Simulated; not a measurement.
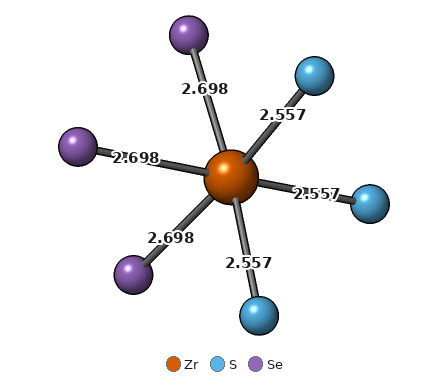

The surroundings of site Zr1 (at 0.667, 0.333, 0.014) in ZrSeS (P3m1, No. 156), with bond lengths in Å.

Origin of the cell: coordinates from a relaxation at fixed volume with DFT PBE+D3(BJ), scalar-relativistic, plane waves, PAW.

```yaml
crystal:
  lattice:
    - [3.70372, 0.00000, 0.00000]
    - [-1.85186, 3.20752, 0.00000]
    - [0.00000, 0.00000, 6.00683]
  atoms:
    - { symbol: Zr, position: [0.66667, 0.33333, 0.01351] }
    - { symbol: Se, position: [0.33333, 0.66667, 0.73963] }
    - { symbol: S, position: [0.00000, 0.00000, 0.24686] }
```

Bond valence s = exp((R0 − d)/b), R0 fitted to published crystal structures with b = 0.37 Å; R0 in Å: Zr4+–S 2.417; Zr4+–Se 2.553.

> Calculate the bond-valence sum of Zr1 from the bonds drawn.

3 × 0.685 + 3 × 0.676 = 4.08 v.u., against a formal valence of 4: a close match.

> And over the whole structure?

```json
{"site": "Zr1", "x, y, z": "0.667, 0.333, 0.014", "formal valence": "+4", "bond-valence sum": "4.11", "difference": "0.11"}
{"site": "Se1", "x, y, z": "0.333, 0.667, 0.740", "formal valence": "−2", "bond-valence sum": "2.05", "difference": "0.05"}
{"site": "S1", "x, y, z": "0.000, 0.000, 0.247", "formal valence": "−2", "bond-valence sum": "2.07", "difference": "0.07"}
```

These sums include all anions within 5 Å. The global instability index (root mean square of the differences over all atoms) is 0.08 v.u.: little strain. Cells relaxed with PBE tend to have slightly long bonds, which would lower such sums; a cell held at other lengths needn't follow.

Time and hardware: the PBE+D3(BJ) fixed-volume relaxation behind this (3 atoms in its input) took 1.9 min of wall time on one thread (processor not recorded). The program was a development build.
